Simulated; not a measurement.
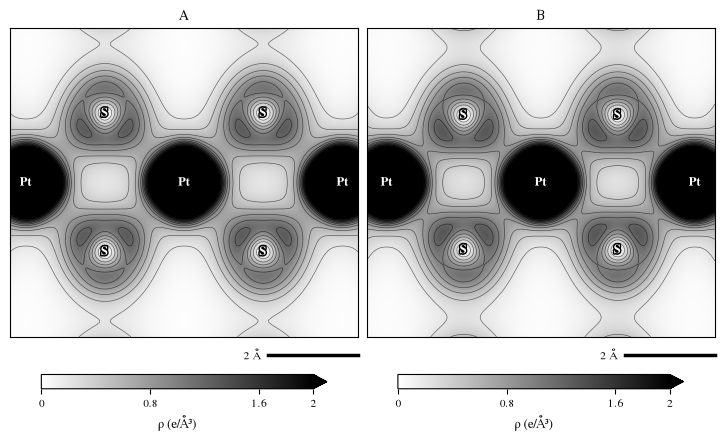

PtS. The valence charge density (pseudo) of two cells that differ in size, on the (100) plane of each (indices in the axes of the calculation cell), at one length scale and on one colour scale: A has 19.0 Å³ an atom and B 17.6.

Computed with an electronic-structure code, Kohn-Sham DFT of a periodic cell, PBE, built-in PAW.

In a PAW calculation such maps are meaningful between the atoms, not at the nuclei.

The larger cell:

```
CELL_PARAMETERS angstrom
3.51760 0.00000 0.00000
0.00000 3.51760 0.00000
0.00000 0.00000 6.15680
ATOMIC_POSITIONS crystal
Pt 0.00000 0.50000 0.00000
Pt 0.50000 0.00000 0.50000
S 0.00000 0.00000 0.25000
S 0.00000 0.00000 0.75000
```

The smaller cell: a = 3.423 Å, b = 3.423 Å, c = 5.991 Å, α = 90.00°, β = 90.00°, γ = 90.00°.

Q: What changes from the larger cell to the smaller?

A: From the larger cell to the smaller, the shortest Pt–S contact goes from 2.34 to 2.27 Å, and the density at its midpoint from 0.72 to 0.81 e/Å³; the pressure goes from −0.3 to 14 GPa; the Kohn–Sham gap goes from 0.38 eV to 0.76 eV.

Timing: of two timed runs behind this (PBE single point; inputs of 4 atoms), the shorter took 2.8 s of wall time and the longer 3 s, on 2 threads of Arm Neoverse V1. The hosts were shared, so the times are rough. The program was a development build.
